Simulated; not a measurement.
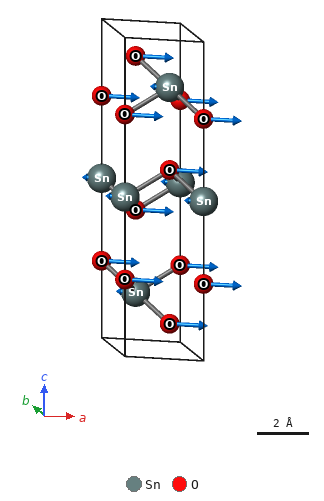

The lowest optical mode of crystalline SnO₂, space group R-3m (No. 166), at the zone centre. The blue arrows give the relative displacements of the atoms. A ball-and-stick model of the conventional cell (3 times the calculation's cell), seen slightly off an axis. Lengths and directions refer to the drawn axes.

Method: DFT r2SCAN, scalar-relativistic, plane waves, PAW.

Input
```yaml
crystal:
  lattice:
    - [1.604820443, 0.9265435148, 4.3549526392]
    - [-1.604820443, 0.9265435148, 4.3549526392]
    - [0.0, -1.8530870296, 4.3549526392]
  atoms:
    - { symbol: Sn, position: [0.5, 0.5, 0.5] }
    - { symbol: O, position: [0.2412464621, 0.2412464621, 0.2412464621] }
    - { symbol: O, position: [0.7587535379, 0.7587535379, 0.7587535379] }
basis:
  ecutwfc: 500
kpoints:
  mp_grid: { grid: [12, 12, 12] }
hamiltonian:
  xc: r2scan
scf:
  occupations: { method: gaussian, width: 0.05 }
output:
  eigenvalues: true
phonons:
  method: fd
  supercell: [1, 1, 1]
  amplitude: 0.02
  eigenvectors: true
  dielectric: false
```

Run as
```bash
dft run input.yaml --threads 2 --pin off --max-ram 5120MiB --backend cpu --events-out ev --progress --plain --runs-dir out
```

Frequencies are those without the non-analytic (LO–TO) term.

### Is the structure stable against all modes at this point?

Yes: this softest mode has a real frequency, and so have all others here. That speaks for this wave vector alone: the rest of the zone isn't judged here. This is the E_u mode (doubly degenerate; one member of the set is drawn) at 416 cm⁻¹, the lowest optical level, infrared-active by symmetry. The O sublattice moves against the Sn sublattice, along a; it stretches short O–Sn bonds (2.09 Å); the kinetic energy is shared as O 79 %, Sn 21 %.

Run time: the r2SCAN phonon run behind this took 53 s of wall time on 2 threads of Intel Xeon 6975P-C (Granite Rapids), with a peak memory of 1.5 GiB. The host was shared with other jobs. The program was a development build.
